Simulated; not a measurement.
**Field-gradient calculation, with input and output: TiZn2O4 (part 1 of 2)**

- system: TiZn2O4 (28 atoms in the cell)
- method: DFT, PBE, plane waves, PAW, no spin polarisation

The structure derives from an entry of the Crystallography Open Database. Some settings of this run were made unusual or wrong on purpose.

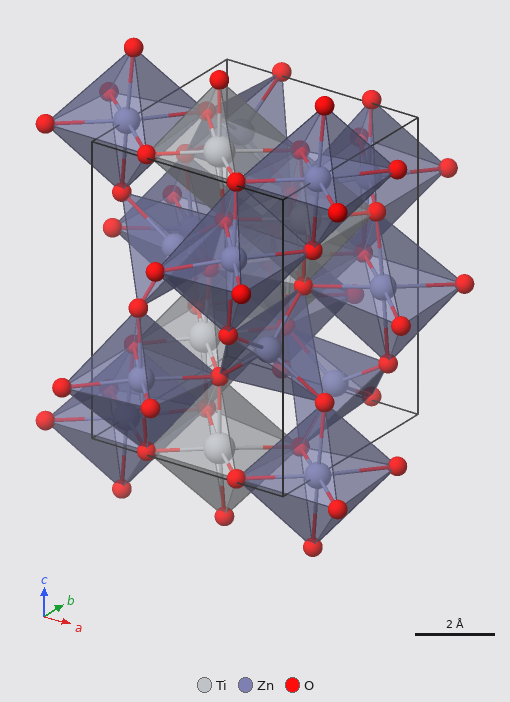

**Figure 1.** The input geometry (polyhedral view of the cell of the calculation, seen at an oblique angle; polyhedra are completed across the faces of the cell).

**Input file**
```yaml
crystal:
  lattice:
    - [5.9927, 0.0, 0.0]
    - [0.0, 5.9927, 0.0]
    - [0.0, 0.0, 8.4266]
  atoms:
    - { symbol: Ti, position: [0.5, 0.2361, 0.0] }
    - { symbol: Ti, position: [0.7639, 0.5, 0.75] }
    - { symbol: Ti, position: [0.5, 0.7639, 0.5] }
    - { symbol: Ti, position: [0.2361, 0.5, 0.25] }
    - { symbol: Zn, position: [0.258, 0.0, 0.25] }
    - { symbol: Zn, position: [0.0, 0.258, 0.0] }
    - { symbol: Zn, position: [0.742, 0.0, 0.75] }
    - { symbol: Zn, position: [0.0, 0.742, 0.5] }
    - { symbol: Zn, position: [0.2545, 0.2545, 0.625] }
    - { symbol: Zn, position: [0.7455, 0.2545, 0.375] }
    - { symbol: Zn, position: [0.7455, 0.7455, 0.125] }
    - { symbol: Zn, position: [0.2545, 0.7455, 0.875] }
    - { symbol: O, position: [0.2648, 0.0307, 0.0004] }
    - { symbol: O, position: [0.9693, 0.2648, 0.7504] }
    - { symbol: O, position: [0.7352, 0.9693, 0.5004] }
    - { symbol: O, position: [0.0307, 0.7352, 0.2504] }
    - { symbol: O, position: [0.2648, 0.9693, 0.4996] }
    - { symbol: O, position: [0.9693, 0.7352, 0.7496] }
    - { symbol: O, position: [0.7352, 0.0307, 0.9996] }
    - { symbol: O, position: [0.0307, 0.2648, 0.2496] }
    - { symbol: O, position: [0.2551, 0.4867, 0.0173] }
    - { symbol: O, position: [0.5133, 0.2551, 0.7673] }
    - { symbol: O, position: [0.7449, 0.5133, 0.5173] }
    - { symbol: O, position: [0.4867, 0.7449, 0.2673] }
    - { symbol: O, position: [0.2551, 0.5133, 0.4827] }
    - { symbol: O, position: [0.5133, 0.7449, 0.7327] }
    - { symbol: O, position: [0.7449, 0.4867, 0.9827] }
    - { symbol: O, position: [0.4867, 0.2551, 0.2327] }
kpoints:
  mp_grid: { grid: [4, 4, 3] }
scf:
  occupations: { method: gaussian, width: 5.0 }
  max_iter: 75
hamiltonian:
  xc: pbe
  pseudopotentials: { kind: paw }
output:
  forces: true
  stress: true
  populations: true
  efg:
    quadrupole_moments_barn: { Ti: 0.247, Zn: 0.122, O: -0.02558 }
    contact_densities: true
```

Run on 1 thread of Arm Neoverse V1, 24 GiB of memory available, shared host.

Launched with:
```bash
dft run input.yaml --threads 1 --pin off --max-ram 3072MiB --backend cpu --events-out ev --progress --plain --runs-dir out
```

**The program's output**
```
band count auto-derived: 252 (N_el = 240.0; filled up to band 120; 148 by the electrons, moments and atoms)
Engine: dft, aarch64-unknown-linux-gnu
Pseudopotentials: kind: paw
Pseudopotential: Ti, paw, valence charge 12, recommended cutoff 420 eV (normal), Ti.paw
Pseudopotential: Zn, paw, valence charge 12, recommended cutoff 420 eV (normal), Zn.paw
Pseudopotential: O, paw, valence charge 6, recommended cutoff 420 eV (normal), O.paw
Functional definition: PBE
  parameter kappa = 0.804
  parameter beta = 0.06672455060314922
  exchange = pbe_x(kappa = kappa, mu = beta*pi^2/3)
  correlation = pbe_c(beta = beta)
Crystal: 28 atoms, lattice volume = 302.620 Å³
Basis set: ecut = 420 eV, 5881 PW (Γ), exchange–correlation on 90×90×120 points (8 copies of the dense FFT grid, shifted against one another)
Bands: 252, of which v1, the nominal top of the filled ones, is band 120 counted from 1 (119 counted from 0)
Symmetry: 8 space group operations
Space group: P4322 (ITA 95), of the structure as read, at distance tolerance 6.7e-5 Å
k-points: 12 of 48
Non-local potential: Ti, projectors of the file, l = 0: 3, l = 1: 2, l = 2: 3, l = 3: 1
Non-local potential: Zn, projectors of the file, l = 0: 2, l = 1: 2, l = 2: 3, l = 3: 1
Non-local potential: O, projectors of the file, l = 0: 2, l = 1: 2, l = 2: 1
PAW form: soft (Blöchl's): semilocal exchange-correlation on the pseudo side does not see the compensation charge
PAW one-centre angular grid: Ti, 590 points (default); XC on 64 Gauss nodes
PAW one-centre angular grid: Zn, 590 points (default); XC on 64 Gauss nodes
PAW one-centre angular grid: O, 110 points (default); XC on 64 Gauss nodes
Initial density: superposition of atomic densities (neutral atoms: chi_scale 0, normalization atom), corrected by the library's trained network
Initial wavefunctions: pseudopotential atomic-orbital guess
Functional: x = pbe(κ = 0.804, μ = 0.2195149727645171), c = pbe(β = 0.06672455060314922)
SCF iter   1: F=—  HF=-45702.817708 eV  |F-HF|=—  |Δ(HF+E_count)|=         —  Δρ=1.74e-1  dr2=1.29e2  ethr=1.77e-3  ⟨swp⟩=8.8  Hψ=20118  notcnv=0
preconditioner: auto → LDOS  [metal: Δε(μ)=2.361 eV  Ē_g=21.983 eV  σ=5.000 eV  W_gap=0.25  n_scr=98 (ndim 8)  ℏωp=30.8 eV  f_vac=0.028  D(μ)=11.11/eV (n_scr^D=98)  β→1.0]
SCF iter   2: F=—  HF=-45689.691423 eV  |F-HF|=—  |Δ(HF+E_count)|=    1.31e1  Δρ=2.71e-2  dr2=2.27e0  ethr=1.77e-3  ⟨swp⟩=2.0  Hψ=5550  notcnv=0
SCF iter   3: F=—  HF=-45691.115895 eV  |F-HF|=—  |Δ(HF+E_count)|=    1.42e0  Δρ=6.28e-2  dr2=7.53e0  ethr=9.46e-4  ⟨swp⟩=2.0  Hψ=5079  notcnv=0  recentre
SCF iter   4: F=—  HF=-45689.094835 eV  |F-HF|=—  |Δ(HF+E_count)|=    2.02e0  Δρ=7.53e-3  dr2=2.52e-1  ethr=9.46e-4  ⟨swp⟩=2.0  Hψ=4490  notcnv=0
SCF iter   5: F=—  HF=-45689.082601 eV  |F-HF|=—  |Δ(HF+E_count)|=   1.22e-2  Δρ=1.69e-3  dr2=7.21e-3  ethr=1.05e-4  ⟨swp⟩=1.0  Hψ=3145  notcnv=0
SCF iter   6: F=—  HF=-45689.083889 eV  |F-HF|=—  |Δ(HF+E_count)|=   1.29e-3  Δρ=9.71e-4  dr2=1.95e-3  ethr=3.00e-6  ⟨swp⟩=2.7  Hψ=4309  notcnv=0
SCF iter   7: F=—  HF=-45689.083497 eV  |F-HF|=—  |Δ(HF+E_count)|=   3.92e-4  Δρ=2.37e-4  dr2=2.16e-4  ethr=8.11e-7  ⟨swp⟩=2.0  Hψ=3684  notcnv=0
SCF iter   8: F=—  HF=-45689.083488 eV  |F-HF|=—  |Δ(HF+E_count)|=   8.88e-6  Δρ=3.72e-5  dr2=4.13e-6  ethr=9.02e-8  ⟨swp⟩=1.0  Hψ=2970  notcnv=0
SCF iter   9: F=—  HF=-45689.081788 eV  |F-HF|=—  |Δ(HF+E_count)|=   1.70e-3  Δρ=1.69e-5  dr2=7.36e-7  ethr=1.72e-9  ⟨swp⟩=2.0  Hψ=5130  notcnv=0
SCF iter  10: F=-45689.081788 eV  HF=-45689.081788 eV  |F-HF|=5.06e-9  |Δ(HF+E_count)|=   1.62e-7  Δρ=3.77e-6  dr2=2.81e-8  ethr=4.17e-11  ⟨swp⟩=10.1  Hψ=12360  notcnv=0
SCF 1 converged in 10 iterations: F = -45689.081788 eV  dr2 = 2.81e-8
  greatest PAW one-centre occupation: 0.999 electrons in one spin orbital (limit 2), on the Ti atom at site 3 (counted from 0), in its partial waves of l = 0
```

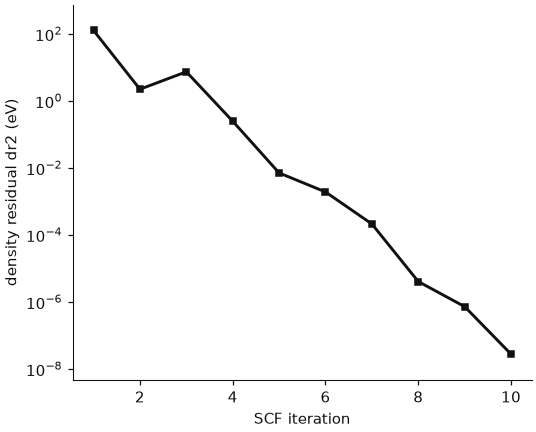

**Figure 2.** Convergence of the self-consistent field: density residual dr2 against the SCF iteration. The residual comes down, with one marked jump up, by a factor of about 3, at step 3.

```
SCF converged after 10 iterations
Free energy (F): -45689.081788 eV
Harris-Foulkes:  -45689.081788 eV  (|F-HF|=5.06e-9)
Internal energy: -45582.541920 eV  (E = F + TS)
E sigma→0 (E₀):  -45635.811854 eV
Entropy (-TS):   -106.539868 eV (-3804.995 meV/atom)
Fermi energy:    10.812248 eV
--- Per-component energies (eV) ---
  E_band       = -342.188859
  E_kinetic    = 4985.735404
  E_local      = -21814.887916  (includes V_loc(G=0)·N_el)
  E_nonlocal   = 5718.423100
  E_hartree    = 8781.928106
  E_xc         = -2668.364637
  E_vxc        = -2411.724291  (∫ρ·V_xc dr)
  E_paw        = -21319.583671  (= ΣΔE_a)
  E_vpaw       = -4383.626315  (= ΣTr[D̂ρ^β])
  E_aug_tail   = 0.036089  (compensation charges beyond the density's cutoff)
  E_ewald      = -19265.828395
  E_smearing   = -106.539868  (= −TS)
  E_closure    = 0.000000  (closes the sum)
  Σ components = -45689.081788   (vs F -45689.081788, Δ=0.00e0)
--- Forces (eV/Å), atoms counted from 1 ---
  atom   1  Ti    -0.00000000     3.02549479     0.00000000
  atom   2  Ti    -3.02549479     0.00000000     0.00000000
  atom   3  Ti     0.00000000    -3.02549479    -0.00000000
  atom   4  Ti     3.02549479     0.00000000    -0.00000000
  atom   5  Zn    -0.40930301     0.00000000     0.00000000
  atom   6  Zn    -0.00000000    -0.40930301     0.00000000
  atom   7  Zn     0.40930301     0.00000000    -0.00000000
  atom   8  Zn     0.00000000     0.40930301    -0.00000000
  atom   9  Zn    -0.23604262    -0.23604262     0.00000000
  atom  10  Zn     0.23604262    -0.23604262    -0.00000000
  atom  11  Zn     0.23604262     0.23604262    -0.00000000
  atom  12  Zn    -0.23604262     0.23604262     0.00000000
  atom  13  O     -2.25354574    -2.07650313    -0.04089358
  atom  14  O      2.07650313    -2.25354574    -0.04089358
  atom  15  O      2.25354574     2.07650313    -0.04089358
  atom  16  O     -2.07650313     2.25354574    -0.04089358
  atom  17  O     -2.25354574     2.07650313     0.04089358
  atom  18  O      2.07650313     2.25354574     0.04089358
  atom  19  O      2.25354574    -2.07650313     0.04089358
  atom  20  O     -2.07650313    -2.25354574     0.04089358
  atom  21  O     -0.15476733     0.34582261    -1.56019415
  atom  22  O     -0.34582261    -0.15476733    -1.56019415
  atom  23  O      0.15476733    -0.34582261    -1.56019415
  atom  24  O      0.34582261     0.15476733    -1.56019415
  atom  25  O     -0.15476733    -0.34582261     1.56019415
  atom  26  O     -0.34582261     0.15476733     1.56019415
  atom  27  O      0.15476733     0.34582261     1.56019415
  atom  28  O      0.34582261    -0.15476733     1.56019415
  max |Σ_I F_I| component: 5.55e-16 eV/Å
--- Stress (GPa, compression-positive) ---
       35.382554      -0.000000      -0.000000
       -0.000000      35.382554       0.000000
       -0.000000       0.000000      34.524177
  P = ⅓ Tr σ = 35.0964 GPa (350.964 kbar)
--- PAW observables at the nuclei: V_zz in 10²¹ V/m², potentials from the cell's mean, atoms counted from 1 ---
  atom   1  Ti V_zz =    -1.208440   η = 0.9823   by run symmetry: allowed   C_q = -7.2173 MHz
            electrostatic potential = -2531.308396 V   contact ρ = 56781.023238 e/Å³
  atom   2  Ti V_zz =    -1.208440   η = 0.9823   by run symmetry: allowed   C_q = -7.2173 MHz
            electrostatic potential = -2531.308396 V   contact ρ = 56781.023238 e/Å³
  atom   3  Ti V_zz =    -1.208440   η = 0.9823   by run symmetry: allowed   C_q = -7.2173 MHz
            electrostatic potential = -2531.308396 V   contact ρ = 56781.023238 e/Å³
  atom   4  Ti V_zz =    -1.208440   η = 0.9823   by run symmetry: allowed   C_q = -7.2173 MHz
            electrostatic potential = -2531.308396 V   contact ρ = 56781.023238 e/Å³
  atom   5  Zn V_zz =    -1.188420   η = 0.6932   by run symmetry: allowed   C_q = -3.5058 MHz
            electrostatic potential = -3944.056787 V   contact ρ = 166605.974581 e/Å³
  atom   6  Zn V_zz =    -1.188420   η = 0.6932   by run symmetry: allowed   C_q = -3.5058 MHz
            electrostatic potential = -3944.056787 V   contact ρ = 166605.974581 e/Å³
  atom   7  Zn V_zz =    -1.188420   η = 0.6932   by run symmetry: allowed   C_q = -3.5058 MHz
            electrostatic potential = -3944.056787 V   contact ρ = 166605.974581 e/Å³
  atom   8  Zn V_zz =    -1.188420   η = 0.6932   by run symmetry: allowed   C_q = -3.5058 MHz
            electrostatic potential = -3944.056787 V   contact ρ = 166605.974581 e/Å³
  atom   9  Zn V_zz =    -1.100415   η = 0.6917   by run symmetry: allowed   C_q = -3.2462 MHz
            electrostatic potential = -3944.099613 V   contact ρ = 166608.718273 e/Å³
  atom  10  Zn V_zz =    -1.100415   η = 0.6917   by run symmetry: allowed   C_q = -3.2462 MHz
            electrostatic potential = -3944.099613 V   contact ρ = 166608.718273 e/Å³
  atom  11  Zn V_zz =    -1.100415   η = 0.6917   by run symmetry: allowed   C_q = -3.2462 MHz
            electrostatic potential = -3944.099613 V   contact ρ = 166608.718273 e/Å³
  atom  12  Zn V_zz =    -1.100415   η = 0.6917   by run symmetry: allowed   C_q = -3.2462 MHz
            electrostatic potential = -3944.099613 V   contact ρ = 166608.718273 e/Å³
  atom  13  O  V_zz =    -2.832237   η = 0.7736   by run symmetry: allowed   C_q = +1.7518 MHz
            electrostatic potential = -624.597827 V   contact ρ = 2160.350436 e/Å³
  atom  14  O  V_zz =    -2.832237   η = 0.7736   by run symmetry: allowed   C_q = +1.7518 MHz
            electrostatic potential = -624.597827 V   contact ρ = 2160.350436 e/Å³
  atom  15  O  V_zz =    -2.832237   η = 0.7736   by run symmetry: allowed   C_q = +1.7518 MHz
            electrostatic potential = -624.597827 V   contact ρ = 2160.350436 e/Å³
  atom  16  O  V_zz =    -2.832237   η = 0.7736   by run symmetry: allowed   C_q = +1.7518 MHz
            electrostatic potential = -624.597827 V   contact ρ = 2160.350436 e/Å³
  atom  17  O  V_zz =    -2.832237   η = 0.7736   by run symmetry: allowed   C_q = +1.7518 MHz
            electrostatic potential = -624.597827 V   contact ρ = 2160.350436 e/Å³
  atom  18  O  V_zz =    -2.832237   η = 0.7736   by run symmetry: allowed   C_q = +1.7518 MHz
            electrostatic potential = -624.597827 V   contact ρ = 2160.350436 e/Å³
  atom  19  O  V_zz =    -2.832237   η = 0.7736   by run symmetry: allowed   C_q = +1.7518 MHz
            electrostatic potential = -624.597827 V   contact ρ = 2160.350436 e/Å³
  atom  20  O  V_zz =    -2.832237   η = 0.7736   by run symmetry: allowed   C_q = +1.7518 MHz
            electrostatic potential = -624.597827 V   contact ρ = 2160.350436 e/Å³
  atom  21  O  V_zz =    +2.924412   η = 0.6892   by run symmetry: allowed   C_q = -1.8088 MHz
            electrostatic potential = -624.629957 V   contact ρ = 2159.617289 e/Å³
  atom  22  O  V_zz =    +2.924412   η = 0.6892   by run symmetry: allowed   C_q = -1.8088 MHz
            electrostatic potential = -624.629957 V   contact ρ = 2159.617289 e/Å³
  atom  23  O  V_zz =    +2.924412   η = 0.6892   by run symmetry: allowed   C_q = -1.8088 MHz
            electrostatic potential = -624.629957 V   contact ρ = 2159.617289 e/Å³
  atom  24  O  V_zz =    +2.924412   η = 0.6892   by run symmetry: allowed   C_q = -1.8088 MHz
            electrostatic potential = -624.629957 V   contact ρ = 2159.617289 e/Å³
  atom  25  O  V_zz =    +2.924412   η = 0.6892   by run symmetry: allowed   C_q = -1.8088 MHz
            electrostatic potential = -624.629957 V   contact ρ = 2159.617289 e/Å³
  atom  26  O  V_zz =    +2.924412   η = 0.6892   by run symmetry: allowed   C_q = -1.8088 MHz
            electrostatic potential = -624.629957 V   contact ρ = 2159.617289 e/Å³
  atom  27  O  V_zz =    +2.924412   η = 0.6892   by run symmetry: allowed   C_q = -1.8088 MHz
            electrostatic potential = -624.629957 V   contact ρ = 2159.617289 e/Å³
  atom  28  O  V_zz =    +2.924412   η = 0.6892   by run symmetry: allowed   C_q = -1.8088 MHz
            electrostatic potential = -624.629957 V   contact ρ = 2159.617289 e/Å³
--- Band table (eV; the first three rows and the last of 12) ---
```

The run behind this (28 atoms in its input) took 4.3 min of wall time on one thread of Arm Neoverse V1. The machine was shared, so the time is rough. The program was a development build.
